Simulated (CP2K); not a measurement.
# Ga2AsP (R3m) in CP2K: reference runs

How does Ga2AsP come out in PBEsol? The cell is run as given and disturbed.

All numbers are computed with CP2K 2026.2; they aren't measurements. Logs are shortened: lines on timing, memory, paths and dates and some standing lists are left out, and cuts for length are marked.

## (1) The structure

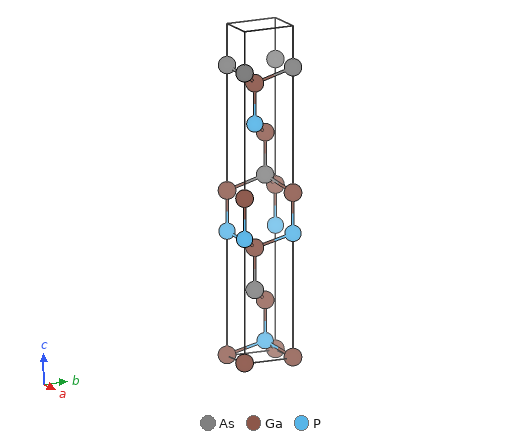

The structure, seen slightly off an axis (arsenic grey, gallium brown, phosphorus blue).

The cell comes from a database or a generator and needn't be the stable form of this composition.

## (2) Single point, PBEsol

ga2asp_scf.inp

```
&GLOBAL
  PROJECT ga2asp_scf
  RUN_TYPE ENERGY_FORCE
  PRINT_LEVEL LOW
&END GLOBAL
&FORCE_EVAL
  METHOD QS
  STRESS_TENSOR ANALYTICAL
  &DFT
    BASIS_SET_FILE_NAME BASIS_MOLOPT_UZH
    POTENTIAL_FILE_NAME POTENTIAL_UZH
    &MGRID
      CUTOFF 450
      REL_CUTOFF 60
      NGRIDS 4
    &END MGRID
    &QS
      METHOD GPW
      EPS_DEFAULT 1.0E-10
    &END QS
    &KPOINTS
      SCHEME MONKHORST-PACK 8 8 8
      GAMMA_CENTERED T
      SYMMETRY T
      SYMMETRY_BACKEND SPGLIB
    &END KPOINTS
    &SCF
      SCF_GUESS ATOMIC
      EPS_SCF 1.0E-6
      MAX_SCF 100
      ADDED_MOS 14
      CHOLESKY OFF
      EPS_EIGVAL 1.0E-7
      &DIAGONALIZATION ON
        ALGORITHM STANDARD
      &END DIAGONALIZATION
      &MIXING ON
        METHOD BROYDEN_MIXING
        ALPHA 0.4
        BETA 1.5
        NBUFFER 8
      &END MIXING
      &SMEAR ON
        METHOD FERMI_DIRAC
        ELECTRONIC_TEMPERATURE 580.23
      &END SMEAR
    &END SCF
    &XC
      &XC_FUNCTIONAL
        &GGA_X_PBE_SOL
        &END GGA_X_PBE_SOL
        &GGA_C_PBE_SOL
        &END GGA_C_PBE_SOL
      &END XC_FUNCTIONAL
    &END XC
    &PRINT
      &KPOINTS ON
      &END KPOINTS
      &MULLIKEN ON
      &END MULLIKEN
      &MO ON
        ENERGIES T
        OCCUPATION_NUMBERS T
        &EACH
          QS_SCF 0
        &END EACH
        ADD_LAST NUMERIC
      &END MO
      &LOWDIN ON
      &END LOWDIN
      &HIRSHFELD ON
        SHAPE_FUNCTION DENSITY
      &END HIRSHFELD
    &END PRINT
  &END DFT
  &SUBSYS
    &CELL
      A 6.8066263240 0.0000000000 0.0000000000
      B 5.6719511062 3.7628622833 0.0000000000
      C 5.6719511062 1.7103528836 3.3516899583
      PERIODIC XYZ
    &END CELL
    &COORD
      SCALED
      As  0.8750665300 0.8750665300 0.8750665300
      Ga  0.4975089600 0.4975089600 0.4975089600
      Ga  0.0024443000 0.0024443000 0.0024443000
      P   0.3749802200 0.3749802200 0.3749802200
    &END COORD
    &KIND As
      BASIS_SET TZVP-MOLOPT-PBE-GTH-q5
      POTENTIAL GTH-PBE-q5
    &END KIND
    &KIND Ga
      BASIS_SET TZVP-MOLOPT-PBE-GTH-q13
      POTENTIAL GTH-PBE-q13
    &END KIND
    &KIND P
      BASIS_SET TZVP-MOLOPT-PBE-GTH-q5
      POTENTIAL GTH-PBE-q5
    &END KIND
    &PRINT
      &ATOMIC_COORDINATES ON
      &END ATOMIC_COORDINATES
      &CELL ON
      &END CELL
    &END PRINT
  &END SUBSYS
  &PRINT
    &FORCES ON
    &END FORCES
    &STRESS_TENSOR ON
    &END STRESS_TENSOR
  &END PRINT
&END FORCE_EVAL
```

Potentials or basis: POTENTIAL_UZH As GTH-PBE-q5, Ga GTH-PBE-q13, P GTH-PBE-q5; TZVP-MOLOPT-PBE-GTH basis.

Started as:

```sh
OMP_NUM_THREADS=1 mpirun -n 3 cp2k.psmp -i ga2asp_scf.inp -o ga2asp_scf.out
```

ga2asp_scf.out:

```text

 CP2K| version string:                                       CP2K version 2026.2
 CP2K| Input file name                                            ga2asp_scf.inp

 GLOBAL| Force Environment number                                              1
 GLOBAL| Basis set file name                                    BASIS_MOLOPT_UZH
 GLOBAL| Potential file name                                       POTENTIAL_UZH
 GLOBAL| MM Potential file name                                     MM_POTENTIAL
 GLOBAL| Coordinate file name                                      __STD_INPUT__
 GLOBAL| Method name                                                        CP2K
 GLOBAL| Project name                                                 ga2asp_scf
 GLOBAL| Run type                                                   ENERGY_FORCE
 GLOBAL| FFT library                                                       FFTW3
 GLOBAL| Diagonalization library                                       ScaLAPACK
 GLOBAL| Cholesky decomposition library                                ScaLAPACK
 GLOBAL| DGEMM library                                                      BLAS
 GLOBAL| Direct generalized diagonalization requested                          F
 GLOBAL| Matrix multiplication library                                 ScaLAPACK
 GLOBAL| Global print level                                                  LOW
 GLOBAL| Total number of message passing processes                             3
 GLOBAL| Number of threads for this process                                    1
 GLOBAL| CPU model name                                                  UNKNOWN

 CELL| Volume [angstrom^3]:                                            85.844815
 CELL| Vector a [angstrom]:       6.807     0.000     0.000   |a| =     6.806626
 CELL| Vector b [angstrom]:       5.672     3.763     0.000   |b| =     6.806626
 CELL| Vector c [angstrom]:       5.672     1.710     3.352   |c| =     6.806626
 CELL| Angle (b,c), alpha [degree]:                                    33.560926
 CELL| Angle (a,c), beta  [degree]:                                    33.560926
 CELL| Angle (a,b), gamma [degree]:                                    33.560926
 CELL| Numerically orthorhombic:                                              NO
 CELL| Periodicity                                                           XYZ

 CELL_REF| Volume [angstrom^3]:                                        85.844815
 CELL_REF| Vector a [angstrom     6.807     0.000     0.000   |a| =     6.806626
 CELL_REF| Vector b [angstrom     5.672     3.763     0.000   |b| =     6.806626
 CELL_REF| Vector c [angstrom     5.672     1.710     3.352   |c| =     6.806626
 CELL_REF| Angle (b,c), alpha [degree]:                                33.560926
 CELL_REF| Angle (a,c), beta  [degree]:                                33.560926
 CELL_REF| Angle (a,b), gamma [degree]:                                33.560926
 CELL_REF| Numerically orthorhombic:                                          NO
 CELL_REF| Periodicity                                                       XYZ
[... 9 lines left out ...]
 TOTAL NUMBERS AND MAXIMUM NUMBERS

  Total number of            - Atomic kinds:                                   3
                             - Atoms:                                          4
                             - Shell sets:                                     4
                             - Shells:                                        34
                             - Primitive Cartesian functions:                 20
                             - Cartesian basis functions:                    116
                             - Spherical basis functions:                    102

  Maximum angular momentum of- Orbital basis functions:                        3
                             - Local part of the GTH pseudopotential:          0
                             - Non-local part of the GTH pseudopotential:      4

 MODULE QUICKSTEP: ATOMIC COORDINATES IN ANGSTROM

   Atom Kind Element         X             Y             Z       Z(eff)     Mass
      1    1 As   33     15.882920      4.789427      2.932952   5.0000  74.9216
      2    2 Ga   31      9.030051      2.722974      1.667496  13.0000  69.7230
      3    2 Ga   31      0.044365      0.013378      0.008193  13.0000  69.7230
      4    3 P    15      6.806089      2.052347      1.256817   5.0000  30.9738

 SCF PARAMETERS         Density guess:                                    ATOMIC
[... 9 lines left out ...]
                        --------------------------------------------------------
                        level_shift [a.u.]:                             0.000000
                        added MOs                                        14    0
                        --------------------------------------------------------
                        Mixing method:                            BROYDEN_MIXING
[... 11 lines left out ...]
 *******************************************************************************
 BRILLOUIN| K-point scheme                                        Monkhorst-Pack
 BRILLOUIN| K-Point grid                                             8    8    8
 BRILLOUIN| Gamma-centered k-point mesh                                     ON
 BRILLOUIN| K-point symmetry accuracy                               0.100000E-05
 BRILLOUIN| K-Point point group symmetrization                                ON
[... 71 lines left out ...]
    11 Broy./Diag. 0.40E+00    3.1     0.00022939      -161.7944124078  4.69E-04
    12 Broy./Diag. 0.40E+00    3.1     0.00002132      -161.7942054787  2.07E-04
    13 Broy./Diag. 0.40E+00    3.2     0.00001350      -161.7941392942  6.62E-05
    14 Broy./Diag. 0.40E+00    3.2     0.00000591      -161.7941366654  2.63E-06
    15 Broy./Diag. 0.40E+00    3.1     0.00000302      -161.7941399677 -3.30E-06
    16 Broy./Diag. 0.40E+00    3.2     0.00000223      -161.7941488765 -8.91E-06
    17 Broy./Diag. 0.40E+00    3.1     0.00000072      -161.7941514437 -2.57E-06

  *** SCF run converged in    17 steps ***

  Electronic density on regular grids:        -35.9999999286        0.0000000714
  Core density on regular grids:               35.9999999961       -0.0000000039
  Total charge density on r-space grids:        0.0000000675
  Total charge density g-space grids:           0.0000000675

  Overlap energy of the core charge distribution:               0.00000000791901
  Self energy of the core charge distribution:               -224.53095284131570
  Core Hamiltonian energy:                                     64.95370300889198
  Hartree energy:                                              21.09338319157987
  Exchange-correlation energy:                                -23.31028475603522
  Electronic entropic energy:                                  -0.00000005469377
  Fermi energy:                                                 0.18202512221429

  Total energy:                                              -161.79415144365365
  Total energy (extrapolated to T->0):                       -161.79415141630676

 MO| EIGENVALUES AND OCCUPATION NUMBERS FOR K POINT 1
 MO|
 MO|  Index      Eigenvalue [a.u.]        Eigenvalue [eV]             Occupation
 MO|      1              -0.379040             -10.314199               2.000000
 MO|      2              -0.376614             -10.248194               2.000000
 MO|      3              -0.376614             -10.248194               2.000000
 MO|      4              -0.374633             -10.194292               2.000000
 MO|      5              -0.373723             -10.169517               2.000000
 MO|      6              -0.373723             -10.169517               2.000000
[... 480 lines left out ...]
 MO|     31               0.620539              16.885720               0.000000
 MO|     32               0.644580              17.539903               0.000000
 MO| Sum:                                                              36.000000
 MO| E(Fermi):            0.182025 a.u.          4.953155 eV
 MO| Band gap:            0.132661 a.u.          3.609877 eV

 MO| EIGENVALUES AND OCCUPATION NUMBERS FOR K POINT 14
 MO|
 MO|  Index      Eigenvalue [a.u.]        Eigenvalue [eV]             Occupation
 MO|      1              -0.379593             -10.329241               2.000000
 MO|      2              -0.377953             -10.284629               2.000000
 MO|      3              -0.375798             -10.225991               2.000000
 MO|      4              -0.374344             -10.186420               2.000000
 MO|      5              -0.373850             -10.172964               2.000000
 MO|      6              -0.373486             -10.163081               2.000000
[... 24 lines left out ...]
 MO|     31               0.636790              17.327931               0.000000
 MO|     32               0.650148              17.691436               0.000000
 MO| Sum:                                                              36.000000
 MO| E(Fermi):            0.182025 a.u.          4.953155 eV
 MO| Band gap:            0.139337 a.u.          3.791548 eV

 [... the levels of further k-points ...]

 !-----------------------------------------------------------------------------!
                     Mulliken Population Analysis

 #  Atom  Element  Kind  Atomic population                           Net charge
       1     As       1          4.583236                              0.416764
       2     Ga       2         13.222510                             -0.222510
       3     Ga       2         12.889668                              0.110332
       4     P        3          5.304586                             -0.304586
 # Total charge                             36.000000                 -0.000000

 !-----------------------------------------------------------------------------!

 !-----------------------------------------------------------------------------!
                           Hirshfeld Charges

  #Atom  Element  Kind  Ref Charge     Population                    Net charge
      1       As     1       5.000          5.117                        -0.117
      2       Ga     2      13.000         12.889                         0.111
      3       Ga     2      13.000         12.856                         0.144
      4       P      3       5.000          5.138                        -0.138

  Total Charge                                                           -0.000
 !-----------------------------------------------------------------------------!

 LOWDIN POPULATION ANALYSIS

 #  Atom  Element  Kind  Atomic population                           Net charge
       1     As       1          3.965024                              1.034976
       2     Ga       2         14.020257                             -1.020257
       3     Ga       2         13.836576                             -0.836576
       4     P        3          4.178143                              0.821857
 # Total charge                             36.000000                 -0.000000

 ENERGY| Total FORCE_EVAL ( QS ) energy [hartree]           -161.794151219167475

 FORCES| Atomic forces [hartree/bohr]
 FORCES|   Atom     x               y               z               |f|
 FORCES|      1  4.51480015E-04  1.36136175E-04  8.33690456E-05   4.78871235E-04
 FORCES|      2 -4.79700655E-04 -1.44661778E-04 -8.85799539E-05   5.08808566E-04
 FORCES|      3  8.74051801E-04  2.63568506E-04  1.61403815E-04   9.27084732E-04
 FORCES|      4 -5.98233705E-04 -1.80380962E-04 -1.10471376E-04   6.34527211E-04
 FORCES| Sum     2.47597457E-04  7.46619410E-05  4.57215309E-05
 FORCES| Total atomic force                                       2.62620191E-04

 STRESS| Analytical stress tensor [bar]
 STRESS|                        x                   y                   z
 STRESS|      x        1.96870547371E+04   3.27648706734E+03   2.00648714421E+03
 STRESS|      y        3.27648706734E+03   9.80955897081E+03   6.05096207461E+02
 STRESS|      z        2.00648714421E+03   6.05096207461E+02   9.19192888024E+03
 STRESS| 1/3 Trace                                             1.28961808627E+04
 STRESS| Determinant                                           1.63773338792E+12

 STRESS| Eigenvectors and eigenvalues of the analytical stress tensor [bar]
 STRESS|                        1                   2                   3
 STRESS| Eigenvalues   8.82138928570E+03   8.82154773269E+03   2.10456055698E+04
 STRESS|      x          -0.086744014080     -0.321889493707      0.942795115527
 STRESS|      y          -0.295046416962      0.912206851111      0.284299617699
 STRESS|      z           0.951537223580      0.253507030725      0.174100825713
```

It took 61 s on 3 MPI ranks of Arm Neoverse V2, shared host.

Results:

```
Free energy            : -4402.6428 eV
Pressure               : 1.3 GPa
Largest force          : 0.048 eV/Å
Band gap on the k mesh : 0.86 eV, direct
Mulliken charges       : As +0.42; Ga -0.22, +0.11; P -0.30 e
Hirshfeld charges      : As -0.12; Ga +0.11, +0.14; P -0.14 e
```

Forces on the atoms (eV/Å):
```
As   0.023  0.007  0.004
Ga  -0.025 -0.007 -0.005
Ga   0.045  0.014  0.008
P   -0.031 -0.009 -0.006
```

Caveat: Mulliken charges move with the basis; the potentials were made for another functional, which shifts forces and pressure; the basis of atomic orbitals isn't converged, which shifts pressures, moduli and gaps.

(Part 1 of 2 ends here.)
